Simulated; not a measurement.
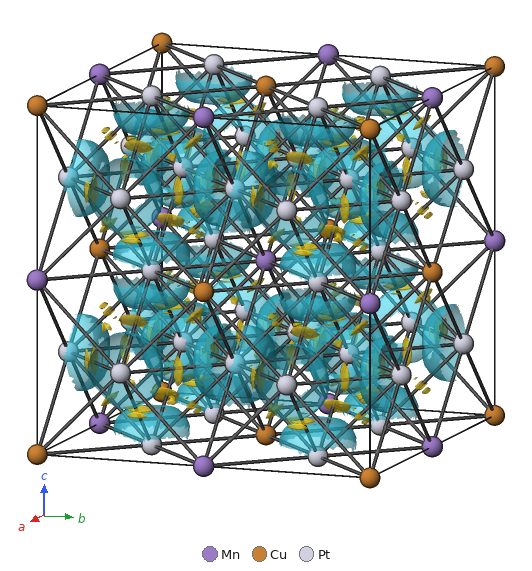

Figure. MnCuPt6. Density of the crystal less the sum of free-atom densities: yellow surfaces at +0.05 and cyan ones at −0.05 e/Å³, in the conventional cell seen slightly off an axis (the regions close to the nuclei are left out). Cores are masked to 0.9 Å (Mn), 0.9 Å (Cu) and 0.9 Å (Pt).

Space group Fm-3m; spin-polarised. Net moment 4.0 μB in the 8-atom cell of the calculation; not all magnetic orders were tried. The cell comes from a database of computed structures, not from a measurement.

Level of theory: DFT PBE, scalar-relativistic, plane waves, PAW.

The plotted fields are those of the smooth pseudo-waves, so they aren't physical inside the PAW spheres.

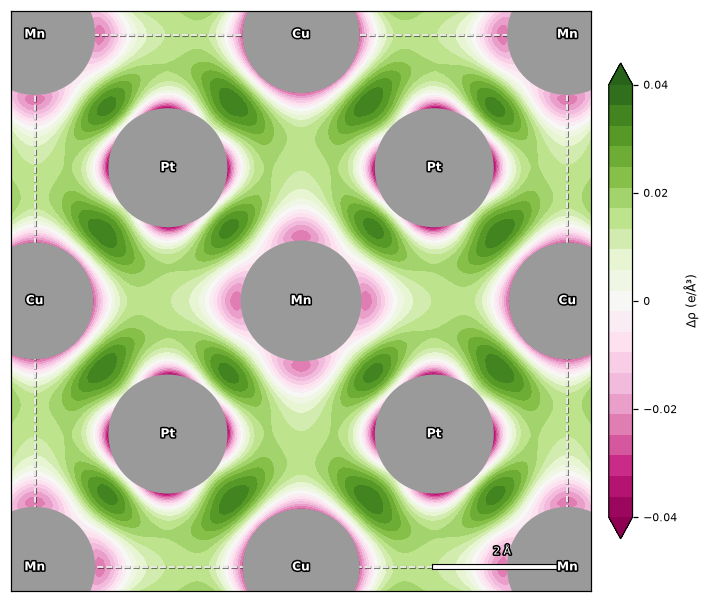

Also shown: a map on the (001) plane of the conventional cell, with grey discs over the atomic cores.

Describe the bonding charge.

Answer. Mn–Pt (2.77 Å): Δρ is +0.03 e/Å³ at the midpoint. Cu–Pt (2.77 Å): Δρ is +0.03 e/Å³ at the midpoint. Pt–Pt (2.77 Å): Δρ is +0.05 e/Å³ at the midpoint (this contact isn't in the plane drawn). Over the whole cell, outside the masked cores, the largest gain, 0.05 e/Å³, lies 1.4 Å from a platinum nucleus, and the largest loss lies at the edge of the masked core of Pt. In all about 0.27 e an atom is rearranged against the free atoms. Bader charges: Mn +1.00, Cu +0.47 and Pt −0.25 e. Among metals such charges hang on how the charge between the atoms is shared out.

Does the calculation give a gap?

Answer. It is a metal at this level of theory.

Run time: 110 s on 2 threads of Arm Neoverse N1 (shared host), peak memory 0.77 GiB.
